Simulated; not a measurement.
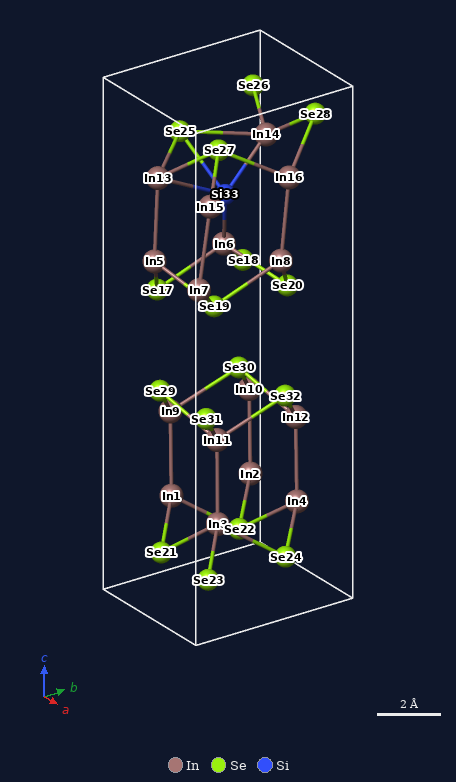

The structure as given in the input (ball-and-stick view of the cell of the calculation, seen slightly off an axis; atoms are numbered from 1 in the order of the input). An atom can appear more than once, as a periodic image.

In₁₆SiSe₁₆ (charge +1): single-point calculation (part 1 of 2)

In₁₆SiSe₁₆ (defect cell, 33 atoms in the cell, total charge +1), computed with DFT PBE, scalar-relativistic, plane waves, PAW, spin-polarised.

The structure derives from an entry of the Crystallography Open Database. Figures and captions count atoms from 1; the log counts them from 0 in places.

Input file
```yaml
crystal:
  lattice:
    - [8.1, 0.0, 0.0]
    - [-4.05, 7.014806, 0.0]
    - [0.0, 0.0, 16.93]
  atoms:
    - { symbol: In, position: [0.1649597201, 0.3377979564, 0.1696732159] }
    - { symbol: In, position: [0.1672249166, 0.8398279232, 0.1668575918] }
    - { symbol: In, position: [0.6628672733, 0.3390442281, 0.168964471] }
    - { symbol: In, position: [0.6679207631, 0.8411370331, 0.1673515009] }
    - { symbol: In, position: [0.3102586165, 0.1438711752, 0.6612323343] }
    - { symbol: In, position: [0.2683391952, 0.6106846088, 0.6481831017], spin: 0.2 }
    - { symbol: In, position: [0.8080067094, 0.1331745327, 0.6606597177] }
    - { symbol: In, position: [0.8100071265, 0.6555253445, 0.6701895848] }
    - { symbol: In, position: [0.1605590278, 0.3339891244, 0.334349253] }
    - { symbol: In, position: [0.1621922075, 0.8355897476, 0.3319743845] }
    - { symbol: In, position: [0.6599995711, 0.3360379208, 0.3329172705] }
    - { symbol: In, position: [0.6623747546, 0.8361765315, 0.332149649] }
    - { symbol: In, position: [0.3414495792, 0.1471894504, 0.8270376311] }
    - { symbol: In, position: [0.4329068838, 0.7829504282, 0.8636155114], spin: 0.2 }
    - { symbol: In, position: [0.8555723925, 0.1774355741, 0.8247924097] }
    - { symbol: In, position: [0.8510212849, 0.6821090686, 0.8347937434] }
    - { symbol: Se, position: [0.1236490882, 0.2714178341, 0.5740029414], spin: 0.2 }
    - { symbol: Se, position: [0.1341219577, 0.810585033, 0.5832355308] }
    - { symbol: Se, position: [0.6529493943, 0.3213838775, 0.5946063384] }
    - { symbol: Se, position: [0.6310955418, 0.8002768055, 0.5888866391], spin: 0.2 }
    - { symbol: Se, position: [0.3313563786, 0.1743122, 0.09210466] }
    - { symbol: Se, position: [0.3333466901, 0.6697763843, 0.0928554032] }
    - { symbol: Se, position: [0.8327137659, 0.1768261113, 0.0935291684] }
    - { symbol: Se, position: [0.8319050333, 0.6703862641, 0.092957576] }
    - { symbol: Se, position: [0.2052804238, 0.3671213067, 0.8834725982], spin: 0.2 }
    - { symbol: Se, position: [0.178730662, 0.8492755208, 0.925625892] }
    - { symbol: Se, position: [0.6783626152, 0.3344910135, 0.9011238507] }
    - { symbol: Se, position: [0.7688512314, 0.8972555408, 0.930712869], spin: 0.2 }
    - { symbol: Se, position: [0.3282805703, 0.1672764409, 0.4085390116] }
    - { symbol: Se, position: [0.3290819874, 0.669445647, 0.407580672] }
    - { symbol: Se, position: [0.8253151192, 0.1687148456, 0.4078937901] }
    - { symbol: Se, position: [0.8290945727, 0.6700274478, 0.4074257632] }
    - { symbol: Si, position: [0.4115584787, 0.5343304592, 0.767185512], spin: 0.2 }
magnetization:
  spin_polarized: true
total_charge: 1
basis:
  ecutwfc: 420
  fft_grid_basis: typed
kpoints:
  mp_grid: { grid: [3, 3, 1] }
hamiltonian:
  xc: pbe
  pseudopotentials: { kind: paw }
scf:
  occupations: { method: gaussian, width: 0.05 }
output:
  forces: true
  stress: false
  eigenvalues: true
  bader: true
  write_density: true
  volumetric_format: npy
  populations: true
```

Command:
```bash
dft run input.yaml --threads 4 --pin off --max-ram 10240MiB --backend cpu --events-out ev --progress --plain --runs-dir out
```

The program's output
```
Engine: dft, aarch64-unknown-linux-gnu
Pseudopotentials: kind: paw
Pseudopotential: In, paw, valence charge 13, recommended cutoff 420 eV (normal), In.paw
Pseudopotential: Se, paw, valence charge 16, recommended cutoff 420 eV (normal), Se.paw
Pseudopotential: Si, paw, valence charge 4, recommended cutoff 420 eV (normal), Si.paw
Functional definition: PBE
  parameter kappa = 0.804
  parameter beta = 0.06672455060314922
  exchange = pbe_x(kappa = kappa, mu = beta*pi^2/3)
  correlation = pbe_c(beta = beta)
Crystal: 33 atoms, lattice volume = 961.961 Å³
Basis set: ecut = 420 eV, 18855 PW (Γ), exchange–correlation on 120×120×240 points (8 copies of the dense FFT grid, shifted against one another)
Bands: 282, of which v1, the nominal top of the filled ones, is band 234 counted from 1 (233 counted from 0)
Symmetry: 1 space group operations
Space group: P1 (ITA 1), of the structure as read, at distance tolerance 9.9e-5 Å
Magnetic group: BNS 1.1 (UNI 1), of the structure as read, at distance tolerance 9.9e-5 Å
k-points: 5 of 9 (time reversal used)
Non-local potential: In, projectors of the file, l = 0: 2, l = 1: 2, l = 2: 2, l = 3: 2
Non-local potential: Se, projectors of the file, l = 0: 2, l = 1: 2, l = 2: 3, l = 3: 1
Non-local potential: Si, projectors of the file, l = 0: 2, l = 1: 2, l = 2: 2
PAW form: soft (Blöchl's): semilocal exchange-correlation on the pseudo side does not see the compensation charge
PAW one-centre angular grid: In, 590 points (default); XC on 64 Gauss nodes
PAW one-centre angular grid: Se, 590 points (default); XC on 64 Gauss nodes
PAW one-centre angular grid: Si, 110 points (default); XC on 64 Gauss nodes
Initial density: superposition of atomic densities (chi_scale 0.1, normalization cell, long waves kept (reshape's long-wave potential 0.69 eV rms))
Starting moments: Σ|m| = 1.4 μB on 7 of 33 sites
Initial wavefunctions: pseudopotential atomic-orbital guess
Functional: x = pbe(κ = 0.804, μ = 0.2195149727645171), c = pbe(β = 0.06672455060314922)
SCF iter   1: F=—  HF=-177748.803019 eV  |F-HF|=—  |Δ(HF+E_count)|=         —  Δρ=2.62e-2 (↑2.62e-2 ↓2.59e-2)  dr2=1.26e2  dr2_m=2.76e-1  M=0.102 μB ∫|m|=0.193 μB  β_m=0.30  ethr=3.10e-3  ⟨swp⟩=6.0  Hψ=11204  notcnv=0  defer=16
preconditioner: auto → Kerker (q_TF=auto, 2.419 Å⁻¹)  [metal: Δε(μ)=0.013 eV  Ē_g=14.425 eV  σ=0.050 eV  W_gap=0.15  n_scr=234 (ndim 8)  ℏωp=21.0 eV  f_vac=0.040  D(μ)=12.81/eV (n_scr^D=56)]
spin=Collinear: Kerker preconditioning applied to the charge; magnetization (m = ρ↑ − ρ↓) channel mixes plain (no charge-response kernel on spin).
SCF iter   2: F=—  HF=-177740.056043 eV  |F-HF|=—  |Δ(HF+E_count)|=    8.75e0  Δρ=1.84e-2 (↑1.84e-2 ↓1.81e-2)  dr2=7.27e1  dr2_m=1.36e-1  M=0.086 μB ∫|m|=0.153 μB  β_m=0.30  ethr=3.10e-3  ⟨swp⟩=2.0  Hψ=3326  notcnv=0  defer=406
SCF iter   3: F=—  HF=-177729.192696 eV  |F-HF|=—  |Δ(HF+E_count)|=    1.09e1  Δρ=8.24e-3 (↑8.24e-3 ↓7.46e-3)  dr2=7.23e0  dr2_m=6.59e-2  M=0.203 μB ∫|m|=0.228 μB  β_m=0.30  ethr=3.10e-3  ⟨swp⟩=3.5  Hψ=4768  notcnv=0  defer=410
SCF iter   4: F=—  HF=-177727.602506 eV  |F-HF|=—  |Δ(HF+E_count)|=    1.59e0  Δρ=5.31e-3 (↑5.31e-3 ↓5.09e-3)  dr2=2.16e0  dr2_m=3.25e-2  M=0.215 μB ∫|m|=0.236 μB  β_m=0.30  ethr=1.55e-3  ⟨swp⟩=3.6  Hψ=5656  notcnv=0  defer=424
SCF iter   5: F=—  HF=-177727.347197 eV  |F-HF|=—  |Δ(HF+E_count)|=   2.55e-1  Δρ=3.49e-3 (↑2.92e-3 ↓3.49e-3)  dr2=4.60e-1  dr2_m=1.61e-2  M=0.175 μB ∫|m|=0.194 μB  β_m=0.30  ethr=4.62e-4  ⟨swp⟩=4.2  Hψ=4784  notcnv=0  defer=424
SCF iter   6: F=—  HF=-177727.164395 eV  |F-HF|=—  |Δ(HF+E_count)|=   1.83e-1  Δρ=2.20e-3 (↑1.66e-3 ↓2.20e-3)  dr2=1.73e-1  dr2_m=8.02e-3  M=0.160 μB ∫|m|=0.178 μB  β_m=0.30  ethr=9.86e-5  ⟨swp⟩=2.0  Hψ=4792  notcnv=0  defer=424
SCF iter   7: F=—  HF=-177727.273674 eV  |F-HF|=—  |Δ(HF+E_count)|=   1.09e-1  Δρ=1.36e-3 (↑1.23e-3 ↓1.36e-3)  dr2=7.38e-2  dr2_m=3.98e-3  M=0.155 μB ∫|m|=0.171 μB  β_m=0.30  ethr=3.71e-5  ⟨swp⟩=3.0  Hψ=4792  notcnv=0  defer=424
Mixer restart at iter 7: flushing history
spin-set hold released at iteration 7 (site moments contracting): the magnetisation degrees of freedom join the quasi-Newton model from the next iteration; the mixer history was flushed
SCF iter   8: F=—  HF=-177727.200172 eV  |F-HF|=—  |Δ(HF+E_count)|=   7.35e-2  Δρ=1.04e-3 (↑1.01e-3 ↓1.04e-3)  dr2=6.45e-2  dr2_m=1.97e-3  M=0.151 μB ∫|m|=0.165 μB  β_m=0.46  ethr=1.58e-5  ⟨swp⟩=2.0  Hψ=4465  notcnv=0  defer=424
SCF iter   9: F=—  HF=-177727.184234 eV  |F-HF|=—  |Δ(HF+E_count)|=   1.59e-2  Δρ=5.35e-4 (↑5.35e-4 ↓5.03e-4)  dr2=2.78e-2  dr2_m=2.15e-4  M=0.147 μB ∫|m|=0.159 μB  β_m=0.73  ethr=1.38e-5  ⟨swp⟩=2.0  Hψ=4733  notcnv=0  defer=424
SCF iter  10: F=—  HF=-177727.191749 eV  |F-HF|=—  |Δ(HF+E_count)|=   7.52e-3  Δρ=1.68e-4 (↑1.63e-4 ↓1.68e-4)  dr2=5.44e-3  dr2_m=3.20e-6  M=0.141 μB ∫|m|=0.152 μB  β_m=0.86  ethr=5.96e-6  ⟨swp⟩=2.0  Hψ=2964  notcnv=0  defer=424
SCF iter  11: F=—  HF=-177727.194713 eV  |F-HF|=—  |Δ(HF+E_count)|=   2.96e-3  Δρ=7.34e-5 (↑7.34e-5 ↓7.28e-5)  dr2=1.67e-3  dr2_m=4.98e-7  M=0.133 μB ∫|m|=0.143 μB  β_m=0.93  ethr=1.16e-6  ⟨swp⟩=2.0  Hψ=2973  notcnv=0  defer=424
SCF iter  12: F=—  HF=-177727.194951 eV  |F-HF|=—  |Δ(HF+E_count)|=   2.38e-4  Δρ=4.02e-5 (↑3.64e-5 ↓4.02e-5)  dr2=4.05e-4  dr2_m=4.79e-7  M=0.124 μB ∫|m|=0.134 μB  β_m=0.97  ethr=3.57e-7  ⟨swp⟩=2.0  Hψ=4374  notcnv=0  defer=424
SCF iter  13: F=—  HF=-177727.194915 eV  |F-HF|=—  |Δ(HF+E_count)|=   3.66e-5  Δρ=2.49e-5 (↑2.40e-5 ↓2.49e-5)  dr2=1.51e-4  dr2_m=3.08e-7  M=0.117 μB ∫|m|=0.127 μB  β_m=0.85  ethr=8.68e-8  ⟨swp⟩=3.0  Hψ=4722  notcnv=0  defer=424
SCF iter  14: F=—  HF=-177727.194902 eV  |F-HF|=—  |Δ(HF+E_count)|=   1.25e-5  Δρ=1.44e-5 (↑1.18e-5 ↓1.44e-5)  dr2=5.13e-5  dr2_m=3.40e-7  M=0.112 μB ∫|m|=0.121 μB  β_m=0.91  ethr=3.24e-8  ⟨swp⟩=2.0  Hψ=4734  notcnv=0  defer=424
SCF iter  15: F=—  HF=-177727.195104 eV  |F-HF|=—  |Δ(HF+E_count)|=   2.02e-4  Δρ=7.87e-6 (↑7.87e-6 ↓7.63e-6)  dr2=1.90e-5  dr2_m=2.80e-7  M=0.105 μB ∫|m|=0.113 μB  β_m=0.95  ethr=1.10e-8  ⟨swp⟩=2.0  Hψ=4688  notcnv=0  defer=424
SCF iter  16: F=—  HF=-177727.195105 eV  |F-HF|=—  |Δ(HF+E_count)|=   9.50e-7  Δρ=6.33e-6 (↑6.33e-6 ↓6.05e-6)  dr2=7.80e-6  dr2_m=2.42e-7  M=0.098 μB ∫|m|=0.106 μB  β_m=0.98  ethr=4.07e-9  ⟨swp⟩=2.0  Hψ=4514  notcnv=0  defer=424
SCF iter  17: F=—  HF=-177727.195107 eV  |F-HF|=—  |Δ(HF+E_count)|=   1.99e-6  Δρ=5.63e-6 (↑5.63e-6 ↓4.92e-6)  dr2=1.59e-6  dr2_m=1.96e-7  M=0.089 μB ∫|m|=0.096 μB  β_m=0.87  ethr=1.67e-9  ⟨swp⟩=2.0  Hψ=4594  notcnv=0  defer=424
SCF iter  18: F=—  HF=-177727.195109 eV  |F-HF|=—  |Δ(HF+E_count)|=   1.55e-6  Δρ=4.48e-6 (↑4.44e-6 ↓4.48e-6)  dr2=1.86e-7  dr2_m=1.60e-7  M=0.081 μB ∫|m|=0.087 μB  β_m=0.93  ethr=3.41e-10  ⟨swp⟩=3.2  Hψ=5246  notcnv=0  defer=424
SCF iter  19: F=—  HF=-177727.195109 eV  |F-HF|=—  |Δ(HF+E_count)|=   7.71e-7  Δρ=4.24e-6 (↑3.99e-6 ↓4.24e-6)  dr2=9.39e-8  dr2_m=1.45e-7  M=0.078 μB ∫|m|=0.084 μB  β_m=0.97  ethr=2.14e-11  ⟨swp⟩=12.8  Hψ=16418  notcnv=0
SCF iter  20: F=—  HF=-177727.195110 eV  |F-HF|=—  |Δ(HF+E_count)|=   8.98e-7  Δρ=3.91e-6 (↑3.79e-6 ↓3.91e-6)  dr2=7.28e-8  dr2_m=1.28e-7  M=0.073 μB ∫|m|=0.079 μB  β_m=0.98  ethr=2.01e-11  ⟨swp⟩=4.9  Hψ=10818  notcnv=0
SCF iter  21: F=—  HF=-177727.195111 eV  |F-HF|=—  |Δ(HF+E_count)|=   9.28e-7  Δρ=3.60e-6 (↑3.44e-6 ↓3.60e-6)  dr2=4.26e-8  dr2_m=1.08e-7  M=0.069 μB ∫|m|=0.074 μB  β_m=0.99  ethr=1.56e-11  ⟨swp⟩=4.8  Hψ=9224  notcnv=0
SCF iter  22: F=—  HF=-177727.195112 eV  |F-HF|=—  |Δ(HF+E_count)|=   1.16e-6  Δρ=3.15e-6 (↑3.09e-6 ↓3.15e-6)  dr2=3.40e-8  dr2_m=8.48e-8  M=0.062 μB ∫|m|=0.067 μB  β_m=1.00  ethr=9.13e-12  ⟨swp⟩=4.8  Hψ=8969  notcnv=0
SCF iter  23: F=—  HF=-177727.195114 eV  |F-HF|=—  |Δ(HF+E_count)|=   1.83e-6  Δρ=2.43e-6 (↑2.40e-6 ↓2.43e-6)  dr2=2.74e-8  dr2_m=5.03e-8  M=0.049 μB ∫|m|=0.053 μB  β_m=1.00  ethr=7.27e-12  ⟨swp⟩=7.0  Hψ=11349  notcnv=0
SCF iter  24: F=—  HF=-177727.195117 eV  |F-HF|=—  |Δ(HF+E_count)|=   2.55e-6  Δρ=1.53e-6 (↑1.53e-6 ↓8.83e-7)  dr2=1.53e-7  dr2_m=6.62e-9  M=0.019 μB ∫|m|=0.020 μB  β_m=1.00  ethr=5.87e-12  ⟨swp⟩=7.0  Hψ=12097  notcnv=0
SCF iter  25: F=—  HF=-177727.195117 eV  |F-HF|=—  |Δ(HF+E_count)|=   3.28e-7  Δρ=9.69e-7 (↑9.69e-7 ↓5.65e-7)  dr2=1.08e-7  dr2_m=1.59e-9  M=0.009 μB ∫|m|=0.010 μB  β_m=1.00  ethr=5.87e-12  ⟨swp⟩=4.0  Hψ=6765  notcnv=0
SCF iter  26: F=-177727.195117 eV  HF=-177727.195117 eV  |F-HF|=2.47e-8  |Δ(HF+E_count)|=   9.02e-8  Δρ=3.60e-7 (↑3.60e-7 ↓2.72e-7)  dr2=2.95e-8  dr2_m=1.26e-10  M=0.003 μB ∫|m|=0.003 μB  ethr=5.87e-12  ⟨swp⟩=6.0  Hψ=9828  notcnv=0
SCF 1 converged in 26 iterations: F = -177727.195117 eV  dr2 = 2.95e-8
  greatest PAW one-centre occupation: 1.000 electrons in one spin orbital (limit 2), on the Se atom at site 27 (counted from 0), in its partial waves of l = 2
```

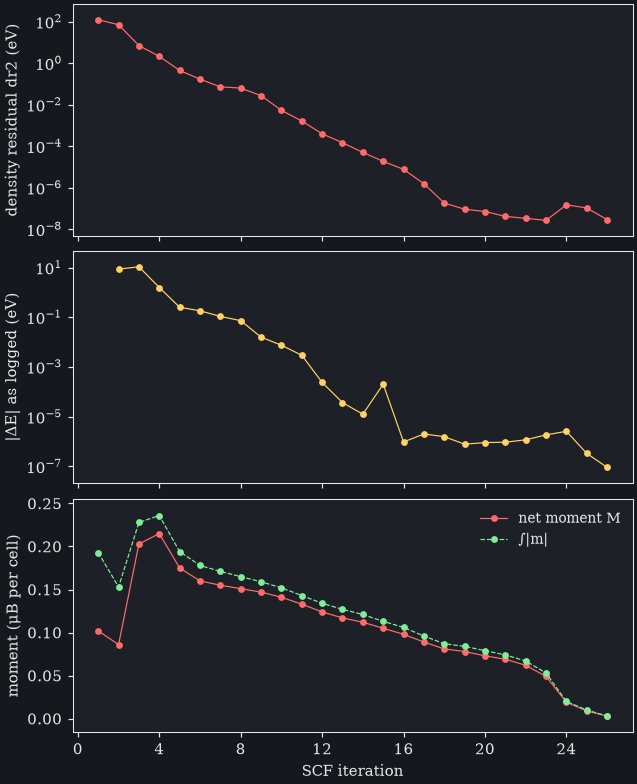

Convergence of the self-consistent field: density residual dr2, size of the energy change and magnetic moment against the SCF iteration. The residual comes down, with one marked jump up, by a factor of about 6, at step 24. The net moment goes from 0.1 to 0.0 μB per cell, and ∫|m| falls to zero.

```
SCF converged after 26 iterations
Magnetization: 0.0026 μB (233.5013 up, 233.4987 down)
Absolute magnetization: 0.0027 μB (∫|ρ↑−ρ↓|, with the PAW one-centre terms)
Spin contamination: 0.0000 ħ² per cell (⟨S²⟩ above its minimum at these occupations)
Per-site moments (μB) at R_I (Å): [(7.278909918684369e-6, 1.0975605384064224), (6.290568575212538e-6, 1.0990157211458074), (1.2612161424671538e-5, 1.0958804484831188), (6.117486752554222e-6, 1.0991434056269598), (9.434279075337158e-6, 1.0955436142243389), (5.20956089626152e-5, 1.0520618678900633), (2.5513119589699866e-6, 1.086443372573174), (2.6190744006893066e-5, 1.0967107660538813), (7.582805816451213e-6, 1.0971676933437595), (5.180094550572839e-6, 1.098487151527581), (1.0540426176144626e-5, 1.0955994966106763), (5.929412829826782e-6, 1.0973150105890321), (2.2162961420764227e-5, 1.1042076833740437), (8.996350609946632e-6, 1.0437470983317056), (9.823306574297809e-6, 1.092872257250642), (4.1834122575063224e-5, 1.107414404873964), (0.00015106825609177677, 1.097597064791382), (0.00013122176983269127, 1.0735357239536734), (2.4643517526595222e-5, 1.0955436142243389), (4.912435953117865e-5, 1.086443372573174), (4.944593726108558e-5, 1.0975605384064224), (3.76130718407769e-5, 1.0991434056269598), (4.9261093076895334e-5, 1.0958804484831188), (4.140735283204e-5, 1.0959590523576275), (3.307730964556033e-5, 1.03034845413581), (0.00012788454819853768, 1.0705639011402466), (2.9384271986352713e-5, 1.1049143943583135), (7.306902970961494e-5, 1.0939308585841787), (5.624855581046227e-5, 1.0955994966106763), (3.356570490098312e-5, 1.0971676933437595), (6.342396258371467e-5, 1.0957335334006528), (4.781784570647221e-5, 1.0973150105890321), (0.00022469161731222362, 1.03034845413581)]
Free energy (F): -177727.195117 eV
Harris-Foulkes:  -177727.195117 eV  (|F-HF|=2.47e-8)
Internal energy: -177727.171753 eV  (E = F + TS)
E sigma→0 (E₀):  -177727.183435 eV
Entropy (-TS):   -0.023364 eV (-0.708 meV/atom)
Fermi energy:    6.892884 eV
--- Per-component energies (eV) ---
  E_band       = -7350.456084
  E_kinetic    = 5804.350697
  E_local      = -63734.221141  (includes V_loc(G=0)·N_el)
  E_nonlocal   = -3629.087713
  E_hartree    = 29376.783349
  E_xc         = -5153.804624
  E_vxc        = -3187.939536  (∫ρ·V_xc dr)
  E_paw        = -97574.118709  (= ΣΔE_a)
  E_vpaw       = -1357.113939  (= ΣTr[D̂ρ^β])
  E_aug_tail   = -0.009172  (compensation charges beyond the density's cutoff)
  E_ewald      = -42817.064441
  E_smearing   = -0.023364  (= −TS)
  E_closure    = -0.000000  (closes the sum)
  E_deformation_potential = 12.668803  (in the stress; not in F)
  Σ components = -177727.195117   (vs F -177727.195117, Δ=0.00e0)
--- Forces (eV/Å), atoms counted from 1 ---
  atom   1  In    -0.00222627     0.01209912    -0.11807210
  atom   2  In     0.00814086    -0.00395649    -0.07503970
  atom   3  In    -0.00189493    -0.00355278    -0.15506167
  atom   4  In    -0.00489171    -0.00132967    -0.08878227
  atom   5  In     0.05255335     0.07190063    -0.12279070
  atom   6  In     0.06185838     0.01556566    -0.28152786
  atom   7  In    -0.03936992    -0.00468829    -0.04118855
  atom   8  In    -0.07174749    -0.07464614    -0.23848405
  atom   9  In    -0.00225151     0.00453440     0.09788856
  atom  10  In     0.00022367    -0.01316921     0.06582841
  atom  11  In     0.00446512     0.01584265     0.14719532
  atom  12  In    -0.00201591    -0.01057562     0.09193596
  atom  13  In     0.02151792     0.06384462     0.14862975
  atom  14  In     0.01649683     0.01569052     0.11159056
  atom  15  In    -0.04332365    -0.00500442     0.01346867
  atom  16  In    -0.05997772    -0.06841748     0.24321900
  atom  17  Se    -0.00915112     0.06365939     0.08870372
  atom  18  Se    -0.01569942    -0.05223594     0.12890732
  atom  19  Se     0.00272244     0.00240303     0.03660893
  atom  20  Se    -0.03272113    -0.02482091     0.04157839
  atom  21  Se     0.03151697    -0.03964611     0.05559328
  atom  22  Se    -0.03769616     0.03424821     0.04080098
  atom  23  Se    -0.02246798    -0.02757939     0.08442502
  atom  24  Se     0.01464250     0.02028056     0.05635205
  atom  25  Se     0.07621487     0.04232044    -0.03603890
  atom  26  Se    -0.03079703     0.01069350    -0.12803727
  atom  27  Se     0.03301015     0.01734495    -0.02198881
  atom  28  Se     0.01015612     0.00915165    -0.04303528
  atom  29  Se    -0.03314219     0.00143896    -0.04456517
  atom  30  Se    -0.00991498     0.00858444    -0.05174951
  atom  31  Se     0.03841596     0.00892686    -0.06505289
  atom  32  Se     0.01117816     0.00473294    -0.03730024
  atom  33  Si     0.03618336    -0.09363097     0.09593895
  max |Σ_I F_I| component: 5.01e-5 eV/Å
--- Band table (eV; the first three rows and the last of 10) ---
```

Run time: the run behind this (33 atoms in its input) needed 8.3 min on 4 threads of Arm Neoverse V1, with a peak memory of 5.7 GiB. The host was shared with other jobs. The program was a development build.
